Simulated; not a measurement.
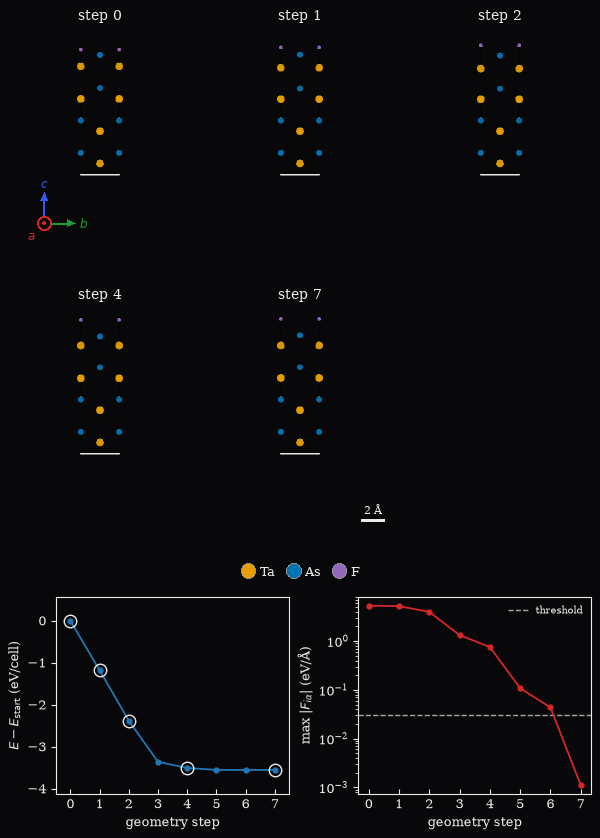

Frames of a constrained relaxation of a slab of composition Ta$_{4}$As$_{4}$F (cut from the I4_1md phase), marked on the history of the run. A ball-and-stick model of the 2 × 1 repeat of the cell, outlined in the plane, without the vacuum, seen along the a axis.

Case: F put at a bridge As-As site. The slab is the (0 0 1) face of TaAs with F on it. 4 atoms are held fixed.

All numbers below come from DFT PBEsol, scalar-relativistic, plane waves, PAW.

The input:
```yaml
crystal:
  lattice:
    - [3.4287004764, 0.0, 0.0]
    - [0.0, 3.4287004764, 0.0]
    - [0.0, 0.0, 28.6361302641]
  atoms:
    - { symbol: Ta, position: [0.5, 0.5, 0.2968278158] }
    - { symbol: As, position: [0.0, 0.0, 0.3299828524] }
    - { symbol: Ta, position: [0.0, 0.5, 0.3979436468] }
    - { symbol: As, position: [0.5, 0.0, 0.4310986833] }
    - { symbol: Ta, position: [0.0, 0.0, 0.4986757696] }
    - { symbol: As, position: [0.5, 0.5, 0.5328060021] }
    - { symbol: Ta, position: [0.5, 0.0, 0.6008045045] }
    - { symbol: As, position: [0.0, 0.5, 0.6362953] }
    - { symbol: F, position: [1.0, 0.0, 0.6530573413] }
basis:
  ecutwfc: 420
kpoints:
  mp_grid: { grid: [8, 8, 1] }
hamiltonian:
  xc: pbesol
scf:
  occupations: { method: gaussian, width: 0.1 }
output:
  forces: true
  eigenvalues: true
  write_density: true
  write_potential: true
  elf: true
  volumetric_format: npy
relax:
  adjacent_minimum: "off"
  f_tol: 0.03
  max_steps: 70
  constraints: [{ sites: [0, 1, 2, 3] }]
efield:
  axis: 3
  dipole_correction: true
  ramp_width: 0.04
```

Launched with:
```bash
dft run input.yaml --threads 2 --pin off --max-ram 5120MiB --backend cpu --events-out ev --progress --plain --runs-dir out
```

Question: Describe the path.

Answer: The atom that moves furthest is F9 (0.86 Å along the normal (+c)). By element the largest moves are F 0.86 Å, As 0.11 Å, Ta 0.02 Å. The lattice vectors keep their values. Some distances before and after: Ta7–F9 2.276 → 2.927 Å, As8–F9 1.780 → 2.247 Å, Ta7–As8 2.629 → 2.593 Å, Ta5–Ta7 3.390 → 3.380 Å. Bond angles that change, for instance: Ta7–As8–Ta7 134.5° → 138.4°, As8–Ta7–As8 134.5° → 138.4°. After 7 geometry steps the energy has fallen by 3.556 eV per cell of the calculation. Largest force component left free by the constraints: 5.3 eV/Å at the start, 0.0011 eV/Å at the end. Cost: 9 min on 2 threads of Intel(R) Xeon(R) Processor @ 2.50GHz (Skylake/Cascade Lake), on a shared host, peak memory 0.89 GiB. From step 0 to 1: F9 moves most (0.19 Å), energy −1.181 eV per cell of the calculation. From step 1 to 2: F9 moves most (0.19 Å), energy −1.200 eV per cell of the calculation. From step 2 to 4: F9 moves most (0.39 Å), energy −1.129 eV per cell of the calculation. From step 4 to 7: As8 moves most (0.12 Å), energy −46.7 meV per cell of the calculation.

Limits of the set-up: the cell has an odd number of electrons but was run without spin polarisation; the periodic images lie only 3.4 Å apart, so the values are limited by the cell's size.
